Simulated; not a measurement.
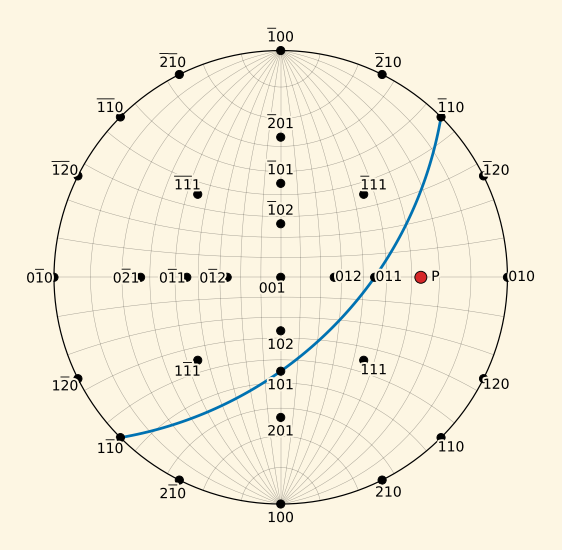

Crystal: Sr6Mg23, the end point of a relaxation with DFT PBE, scalar-relativistic, plane waves, PAW. Stereographic projection of plane normals (upper hemisphere) centred on (0 0 1). The drawing is computed from the coordinates (standard cell, symmetry found to 0.002 Å).

a = 14.912 Å, b = 14.912 Å, c = 14.912 Å, α = 90.00°, β = 90.00°, γ = 90.00°.

> Index the pole marked P.

P is (0 2 1), 63.4° from the centre.

> Which zone does the coloured great circle trace?

The zone [1 1 −1]: its poles satisfy h + k − l = 0.

> What is the angle between the normals of (0 −2 1) and (1 1 1), and what are their d_hkl = 1/|g|?

105.0°; d = 6.669 Å and 8.609 Å.

Run time: the PBE cell relaxation behind this took 9.9 min of wall time on one thread of Intel Xeon Platinum 8259CL (Skylake/Cascade Lake). Shared host; development build.
